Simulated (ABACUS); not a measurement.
Electronic-structure run of Zr

System: Zr (P6₃/mmc, 2 atoms in the cell).
Method: Kohn-Sham DFT of a periodic cell, PBE, GBRV ultrasoft 1.5 PBE, no spin polarisation (ABACUS 3.10.1).

The structure derives from an entry of the Crystallography Open Database. It belongs to a series of runs on one base structure; here: bands on the converged density.

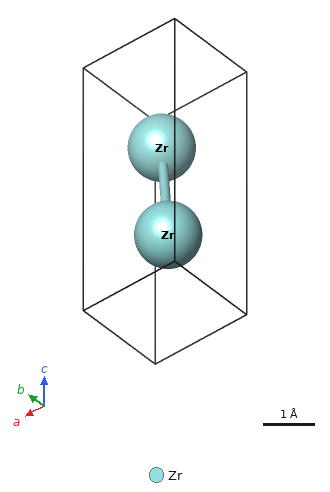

*The structure (ball-and-stick view of the cell of the calculation, seen at an oblique angle).*

Near neighbours in the crystal (not all of them lie inside the picture): Zr has 12 Zr at 3.18 to 3.23 Å.

Results in brief:

```json
{"quantity": "outcome", "value": "converged"}
{"quantity": "space group (tolerance 0.01 Å)", "value": "P6₃/mmc (194)"}
{"quantity": "electrons treated", "value": "24"}
{"quantity": "Fermi energy of the self-consistent step", "value": "14.227 eV"}
{"quantity": "hardware", "value": "4 threads of Intel Xeon (Sapphire Rapids), 16 GiB of memory available, shared host"}
{"quantity": "wall time", "value": "3 s (CPU time 11 s)"}
{"quantity": "peak memory", "value": "0.64 GiB"}
```

The input:
```
INPUT_PARAMETERS
suffix              Zr
calculation         nscf
basis_type          pw
pseudo_dir          ./
symmetry            -1
dft_functional      pbe
ecutwfc             40.0
pseudo_rcut         10
nspin               1
nbands              22
ks_solver           dav
smearing_method     fd
smearing_sigma      0.00367493
scf_thr             1e-08
scf_nmax            100
mixing_type         broyden
mixing_beta         0.7
ecutrho             320.0
init_chg            file
pw_diag_thr         1e-07
out_band            1
kpar                4
```

File STRU:
```
ATOMIC_SPECIES
Zr 91.2240 zr_pbe_v1.uspp.F.UPF

LATTICE_CONSTANT
1.8897261246

LATTICE_VECTORS
3.2320000000 0.0000000000 0.0000000000
-1.6160000000 2.7989941050 0.0000000000
0.0000000000 0.0000000000 5.1470000000

ATOMIC_POSITIONS
Direct

Zr
0.0
2
0.6666666667 0.3333333333 0.7500000000 1 1 1
0.3333333333 0.6666666667 0.2500000000 1 1 1
```

File KPT:
```
K_POINTS
12
Line
0.00000000 0.00000000 0.00000000 10 // G
0.50000000 0.00000000 0.00000000 10 // M
0.33333333 0.33333333 0.00000000 10 // K
0.00000000 0.00000000 0.00000000 10 // G
0.00000000 0.00000000 0.50000000 10 // A
0.50000000 0.00000000 0.50000000 10 // L
0.33333333 0.33333333 0.50000000 10 // H
0.00000000 0.00000000 0.50000000 1 // A
0.50000000 0.00000000 0.50000000 10 // L
0.50000000 0.00000000 0.00000000 1 // M
0.33333333 0.33333333 0.00000000 10 // K
0.33333333 0.33333333 0.50000000 1 // H
```

Launch command:
```bash
OMP_NUM_THREADS=1 mpirun -np 4 abacus > log
```

Output:
```
ABACUS v3.10.1

               Atomic-orbital Based Ab-initio Computation at UStc

 ------------------------------------------------------------------------------------

 READING GENERAL INFORMATION
                           global_out_dir = OUT.Zr/
                           global_in_card = INPUT
                               pseudo_dir = ./
                              orbital_dir =
                                    DSIZE = 4
                                    GSIZE = 1

 READING UNITCELL INFORMATION
                                    ntype = 1
                  lattice constant (Bohr) = 1.88973
              lattice constant (Angstrom) = 1

 READING ATOM TYPE 1
                               atom label = Zr
                      L=0, number of zeta = 1
                      L=1, number of zeta = 1
                      L=2, number of zeta = 1
             number of atom for this type = 2

                        TOTAL ATOM NUMBER = 2
DIRECT COORDINATES
    atom                   x                   y                   z     mag                  vx                  vy                  vz
taud_Zr1            0.6666666667        0.3333333333        0.7500000000  0.0000        0.0000000000        0.0000000000        0.0000000000
taud_Zr2            0.3333333333        0.6666666667        0.2500000000  0.0000        0.0000000000        0.0000000000        0.0000000000

                          Volume (Bohr^3) = 314.213
                             Volume (A^3) = 46.5615

 Lattice vectors: (Cartesian coordinate: in unit of a_0)
               +3.232                  +0                  +0
               -1.616            +2.79899                  +0
                   +0                  +0              +5.147
 Reciprocal vectors: (Cartesian coordinate: in unit of 2 pi/a_0)
            +0.309406           +0.178636                  -0
                   -0           +0.357271                  -0
                   +0                  -0           +0.194288
 The esolver type has been set to : ksdft_pw

                PAO radial cut off (Bohr) = 10

 Read in pseudopotential file is zr_pbe_v1.uspp.F.UPF
                     pseudopotential type = US
          exchange-correlation functional = PBE
                 nonlocal core correction = 1
                        valence electrons = 12
                                     lmax = 2
                           number of zeta = 5
                     number of projectors = 6
                           L of projector = 0
                           L of projector = 0
                           L of projector = 1
                           L of projector = 1
                           L of projector = 2
                           L of projector = 2
     initial pseudo atomic orbital number = 26

 SETUP THE ELECTRONS NUMBER
            electron number of element Zr = 12
      total electron number of element Zr = 24
            AUTOSET number of electrons:  = 24
                           occupied bands = 12
                                   NBANDS = 22
                                   NLOCAL = 18

%%%%%%%%%%%%%%%%%%%%%%%%%%%%%%%%%%%%%%%%%%%%%%%%%%%%%%%%%%%%%%%%%%%%%%%%%%%%%%%%%%%%%%%%%%%%%%%%%%%%%%%%%%
 Warning: the number of valence electrons in pseudopotential > 4 for Zr: [Kr] 4d2 5s2
 Pseudopotentials with additional electrons can yield (more) accurate outcomes, but may be less efficient.
 If you're confident that your chosen pseudopotential is appropriate, you can safely ignore this warning.
%%%%%%%%%%%%%%%%%%%%%%%%%%%%%%%%%%%%%%%%%%%%%%%%%%%%%%%%%%%%%%%%%%%%%%%%%%%%%%%%%%%%%%%%%%%%%%%%%%%%%%%%%%

 SETUP THE PLANE WAVE BASIS
 energy cutoff for charge/potential (unit:Ry) = 160
            fft grid for charge/potential = [ 25, 25, 40 ]
                        fft grid division = [ 1, 1, 1 ]
        big fft grid for charge/potential = [ 36, 36, 60 ]
                                     nbxx = 77760
                                     nrxx = 25000

 SETUP PLANE WAVES FOR CHARGE/POTENTIAL
                    number of plane waves = 10707
                         number of sticks = 421

 PARALLEL PW FOR CHARGE/POTENTIAL
     PROC   COLUMNS(POT)             PW
        1            421          10707
 --------------- sum -------------------
        1            421          10707
                            number of |g| = 582
                                  max |g| = 14.447
                                  min |g| = 0

 energy cutoff for dense charge/potential (unit:Ry) = 320
      fft grid for dense charge/potential = [ 36, 36, 60 ]
                                     nrxx = 77760

 SETUP PLANE WAVES FOR dense CHARGE/POTENTIAL
                    number of plane waves = 30325
                         number of sticks = 823

 PARALLEL PW FOR dense CHARGE/POTENTIAL
     PROC   COLUMNS(POT)             PW
        1            823          30325
 --------------- sum -------------------
        1            823          30325
                            number of |g| = 1460
                                  max |g| = 28.9375
                                  min |g| = 0

----------- Double Check Mixing Parameters Begin ------------
mixing_type: broyden
mixing_beta: 0.7
mixing_gg0: 1
mixing_gg0_min: 0.1
mixing_ndim: 8
----------- Double Check Mixing Parameters End ------------

 SETUP K-POINTS
                                    nspin = 1
                                   nkstot = 93
K-POINTS DIRECT COORDINATES
 KPOINTS    DIRECT_X    DIRECT_Y    DIRECT_Z  WEIGHT
       1  0.00000000  0.00000000  0.00000000  1.0000
       2  0.05000000  0.00000000  0.00000000  1.0000
       3  0.10000000  0.00000000  0.00000000  1.0000
       4  0.15000000  0.00000000  0.00000000  1.0000
       5  0.20000000  0.00000000  0.00000000  1.0000
       6  0.25000000  0.00000000  0.00000000  1.0000
       7  0.30000000  0.00000000  0.00000000  1.0000
       8  0.35000000  0.00000000  0.00000000  1.0000
       9  0.40000000  0.00000000  0.00000000  1.0000
      10  0.45000000  0.00000000  0.00000000  1.0000
      11  0.50000000  0.00000000  0.00000000  1.0000
      12  0.48333333  0.03333333  0.00000000  1.0000
      13  0.46666667  0.06666667  0.00000000  1.0000
      14  0.45000000  0.10000000  0.00000000  1.0000
      15  0.43333333  0.13333333  0.00000000  1.0000
      16  0.41666666  0.16666666  0.00000000  1.0000
      17  0.40000000  0.20000000  0.00000000  1.0000
      18  0.38333333  0.23333333  0.00000000  1.0000
      19  0.36666666  0.26666666  0.00000000  1.0000
      20  0.35000000  0.30000000  0.00000000  1.0000
      21  0.33333333  0.33333333  0.00000000  1.0000
      22  0.30000000  0.30000000  0.00000000  1.0000
      23  0.26666666  0.26666666  0.00000000  1.0000
      24  0.23333333  0.23333333  0.00000000  1.0000
      25  0.20000000  0.20000000  0.00000000  1.0000
      26  0.16666666  0.16666666  0.00000000  1.0000
      27  0.13333333  0.13333333  0.00000000  1.0000
      28  0.10000000  0.10000000  0.00000000  1.0000
      29  0.06666667  0.06666667  0.00000000  1.0000
      30  0.03333333  0.03333333  0.00000000  1.0000
[... 63 further k points ...]

           k-point number in this process = 24
       minimum distributed K point number = 23

[... K-POINTS CARTESIAN COORDINATES: 24 rows ...]

[... K-POINTS DIRECT COORDINATES: 24 rows ...]

 SETUP PLANE WAVES FOR WAVE FUNCTIONS
     energy cutoff for wavefunc (unit:Ry) = 40
              fft grid for wave functions = [ 25, 25, 40 ]
                    number of plane waves = 1797
                         number of sticks = 121

 PARALLEL PW FOR WAVE FUNCTIONS
     PROC   COLUMNS(POT)             PW
        1            121           1797
 --------------- sum -------------------
        1            121           1797

 SETUP NONLOCAL PSEUDOPOTENTIALS IN PLANE WAVE BASIS
 Zr non-local projectors:
 projector 1 L=0
 projector 2 L=0
 projector 3 L=1
 projector 4 L=1
 projector 5 L=2
 projector 6 L=2
      TOTAL NUMBER OF NONLOCAL PROJECTORS = 36

 Init Non-Local PseudoPotential table :
 Init Non-Local-Pseudopotential done.

                                     npwx = 1363

 Make real space PAO into reciprocal space.
       max mesh points in Pseudopotential = 709
     dq(describe PAO in reciprocal space) = 0.01
                                    max q = 763

 number of pseudo atomic orbitals for Zr is 5
WARNING: norm of atomic wavefunction # 3 of atomic type Zr is 0.999925, renormalized
WARNING: norm of atomic wavefunction # 4 of atomic type Zr is 0.999537, renormalized
WARNING: norm of atomic wavefunction # 5 of atomic type Zr is 0.987053, renormalized

 -------------------------------------------
 NONSELF-CONSISTENT
 -------------------------------------------
                                 init_chg = file
 try to read charge from file
 Read in the charge density: OUT.Zr//Zr-CHARGE-DENSITY.restart

 PW ALGORITHM --------------- ION=   1  ELEC=   1--------------------------------
 k(1/93) Iter steps (avg)=9 threshold=1e-07
 k(2/93) Iter steps (avg)=10 threshold=1e-07
 k(3/93) Iter steps (avg)=10 threshold=1e-07
 k(4/93) Iter steps (avg)=11 threshold=1e-07
 k(5/93) Iter steps (avg)=11 threshold=1e-07
 k(6/93) Iter steps (avg)=10 threshold=1e-07
 k(7/93) Iter steps (avg)=9 threshold=1e-07
 k(8/93) Iter steps (avg)=10 threshold=1e-07
 k(9/93) Iter steps (avg)=11 threshold=1e-07
 k(10/93) Iter steps (avg)=9 threshold=1e-07
 k(11/93) Iter steps (avg)=8 threshold=1e-07
 k(12/93) Iter steps (avg)=8 threshold=1e-07
 k(13/93) Iter steps (avg)=8 threshold=1e-07
 k(14/93) Iter steps (avg)=8 threshold=1e-07
 k(15/93) Iter steps (avg)=8 threshold=1e-07
 k(16/93) Iter steps (avg)=8 threshold=1e-07
 k(17/93) Iter steps (avg)=8 threshold=1e-07
 k(18/93) Iter steps (avg)=8 threshold=1e-07
 k(19/93) Iter steps (avg)=8 threshold=1e-07
 k(20/93) Iter steps (avg)=8 threshold=1e-07
 k(21/93) Iter steps (avg)=9 threshold=1e-07
 k(22/93) Iter steps (avg)=8 threshold=1e-07
 k(23/93) Iter steps (avg)=9 threshold=1e-07
 k(24/93) Iter steps (avg)=9 threshold=1e-07
[... levels at 24 k points of this process ...]

 Density error is 0.00000000000
                          Error Threshold = 1.00000000000e-07
----------------------------------------------------------
     Energy           Rydberg                 eV
----------------------------------------------------------
 E_KohnSham     -198.3081688834      -2698.1210567605
 E_KS(sigma->0) -198.3071423912      -2698.1070906180
 E_Harris       -198.3081688834      -2698.1210567605
 E_band         -13.9821496527       -190.2369055656
 E_one_elec     -35.8279387145       -487.4641141119
 E_Hartree      27.2026232578        370.1106768537
 E_xc           -35.5434198433       -483.5930362751
 E_Ewald        -154.1373805991      -2097.1466509422
 E_entropy(-TS) -0.0020529843        -0.0279322850
 E_descf        0.0000000000         0.0000000000
 E_exx          0.0000000000         0.0000000000
 E_Fermi        1.0479720732         14.2583915400
----------------------------------------------------------

 charge density convergence is achieved
 final etot is -2698.1210568 eV
 EFERMI = 14.258391540 eV

 STATE ENERGY(eV) AND OCCUPATIONS    NSPIN == 1
 1/24 kpoint (Cartesian) = 0.0000 0.0000 0.0000 (1363 pws)
       1       -34.6784      0.0215054
       2       -34.5238      0.0215054
       3       -13.2071      0.0215054
       4       -12.3391      0.0215054
       5       -12.3391      0.0215054
       6       -12.2012      0.0215054
       7       -12.1977      0.0215054
       8       -12.1977      0.0215054
       9        8.50900      0.0215054
      10        11.1327      0.0215054
      11        15.0224    4.97490e-09
      12        15.0224    4.97488e-09
      13        15.1746    2.36970e-10
      14        15.3274    1.11479e-11
      15        15.7159    4.71169e-15
      16        15.7159    4.71156e-15
      17        16.2966    4.25410e-20
      18        16.2966    4.25410e-20
      19        18.5917    4.93980e-40
      20        18.5917    4.93980e-40
      21        23.3000    6.27804e-81
      22        24.6536        0.00000

 2/24 kpoint (Cartesian) = 0.015470 0.0089318 0.0000 (1355 pws)
       1       -34.6756      0.0215054
       2       -34.5226      0.0215054
       3       -13.1994      0.0215054
       4       -12.3561      0.0215054
       5       -12.3447      0.0215054
       6       -12.2155      0.0215054
       7       -12.2045      0.0215054
       8       -12.1999      0.0215054
       9        8.57962      0.0215054
      10        11.1978      0.0215054
      11        14.7957    4.62798e-07
      12        15.0874    1.35489e-09
      13        15.1791    2.16289e-10
      14        15.3614    5.65256e-12
      15        15.6527    1.66657e-14
      16        15.7769    1.38969e-15
      17        16.2088    2.46335e-19
      18        16.2328    1.52541e-19
      19        18.6397    1.89096e-40
      20        18.8268    4.48481e-42
      21        23.3177    4.41178e-81
      22        24.8292        0.00000

 3/24 kpoint (Cartesian) = 0.030941 0.017864 0.0000 (1353 pws)
       1       -34.6672      0.0215054
       2       -34.5192      0.0215054
       3       -13.1767      0.0215054
       4       -12.4056      0.0215054
       5       -12.3609      0.0215054
       6       -12.2666      0.0215054
       7       -12.2144      0.0215054
       8       -12.2064      0.0215054
       9        8.78678      0.0215054
      10        11.3835      0.0215054
      11        14.4624    0.000357570
      12        14.7892    5.26933e-07
      13        15.2809    2.82344e-11
      14        15.4529    9.05953e-13
      15        15.6312    2.55929e-14
      16        15.9580    3.71403e-17
      17        16.0319    8.48055e-18
      18        16.0631    4.54306e-18
      19        18.7627    1.61677e-41
      20        19.3976    4.93866e-47
      21        23.3399    2.82746e-81
      22        25.3237        0.00000

 4/24 kpoint (Cartesian) = 0.046411 0.026795 0.0000 (1345 pws)
       1       -34.6539      0.0215054
       2       -34.5140      0.0215054
       3       -13.1402      0.0215054
       4       -12.4827      0.0215054
       5       -12.3854      0.0215054
       6       -12.3447      0.0215054
       7       -12.2310      0.0215054
       8       -12.2172      0.0215054
       9        9.11623      0.0215054
      10        11.6580      0.0215054
      11        14.1090      0.0204728
      12        14.2822     0.00824128
      13        15.2233    8.94765e-11
      14        15.5982    4.95516e-14
      15        15.8324    4.58116e-16
      16        15.8370    4.17622e-16
      17        15.9089    9.92534e-17
      18        16.2531    1.01534e-19
      19        18.9183    7.19308e-43
      20        20.1253    2.36033e-53
      21        23.3073    5.43012e-81
      22        26.0258        0.00000

 5/24 kpoint (Cartesian) = 0.061881 0.035727 0.0000 (1343 pws)
       1       -34.6368      0.0215054
       2       -34.5079      0.0215054
       3       -13.0916      0.0215054
       4       -12.5797      0.0215054
       5       -12.4405      0.0215054
       6       -12.4153      0.0215054
       7       -12.2545      0.0215054
       8       -12.2316      0.0215054
       9        9.54349      0.0215054
      10        11.9508      0.0215054
      11        13.7562      0.0215044
      12        13.8019      0.0215030
      13        14.9950    8.60054e-09
      14        15.5809    6.99923e-14
      15        15.6386    2.20888e-14
      16        16.0306    8.68928e-18
      17        16.2578    9.23657e-20
      18        16.6513    3.53311e-23
      19        19.0717    3.34787e-44
      20        20.9158    3.21098e-60
      21        23.1882    5.87552e-80
      22        26.5223        0.00000

 6/24 kpoint (Cartesian) = 0.077351 0.044659 0.0000 (1341 pws)
       1       -34.6171      0.0215054
       2       -34.5017      0.0215054
       3       -13.0336      0.0215054
       4       -12.6871      0.0215054
       5       -12.5436      0.0215054
       6       -12.4476      0.0215054
       7       -12.2846      0.0215054
       8       -12.2481      0.0215054
       9        10.0322      0.0215054
      10        12.1372      0.0215054
      11        13.2643      0.0215054
      12        13.6281      0.0215053
      13        14.8612    1.24834e-07
      14        15.3369    9.22387e-12
      15        15.4478    1.00269e-12
      16        16.5646    1.99975e-22
      17        16.6894    1.64984e-23
      18        17.1353    2.20659e-27
      19        19.2031    2.41544e-45
      20        21.7169    3.53515e-67
      21        22.9990    2.58659e-78
      22        25.9765        0.00000

[... levels at 18 further k points ...]

 --------------------------------------------
 !FINAL_ETOT_IS -2698.121056760487 eV
 --------------------------------------------

 Output bands in file: OUT.Zr/BANDS_1.dat
```
